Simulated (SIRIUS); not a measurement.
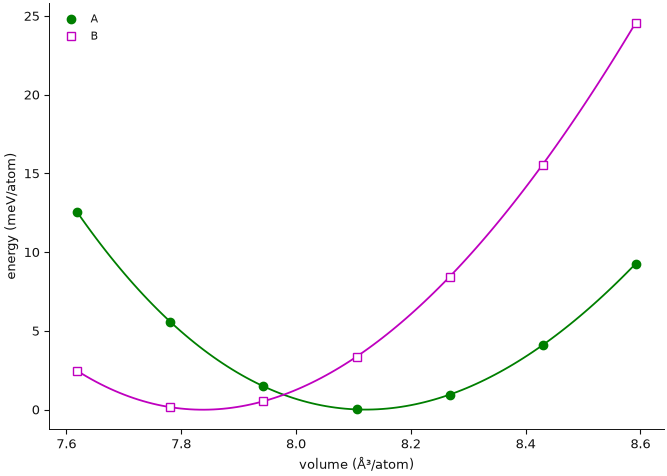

The figure compares two calculations of the energy against volume, each curve from its own zero. The first is for Be, space group P6_3/mmc (No. 194).

The cell holds 2 atoms.

How it was computed, with SIRIUS 7.12.0: all-electron LAPW DFT, no spin polarisation; energies at scaled volumes of the given cell, shape and fractions fixed, counted from the fit's minimum, third-order Birch-Murnaghan fit. Level: RPBE.

k mesh 13×13×8; occupations Fermi–Dirac; smearing width 0.05 eV; potentials all electron FP LAPW; program settings basis apw+lo standard, gk cutoff 3.42 1/bohr, pw cutoff 20 1/bohr.

In the second, the level changes from RPBE to PBEsol.

Which of A and B is the second calculation, and what did the change do?

Answer. B. The equilibrium volume falls from 8.12 to 7.84 Å³/atom (−3.4 %) and the bulk modulus rises from 118 to 124 GPa (+5.1 %).

For both, limits of the calculation: the atomic fractions, and in a volume scan the shape, are frozen while scaling, which makes layered, chain and framework solids too stiff.

V0 and the bulk modulus come from third-order Birch–Murnaghan fits.

Wall times with 2 atoms in the input: PBEsol equation of state, 2 min; RPBE equation of state, 2.2 min. They ran on one thread of Arm Neoverse V1. This isn't a like-for-like benchmark. The hosts were shared with other jobs.
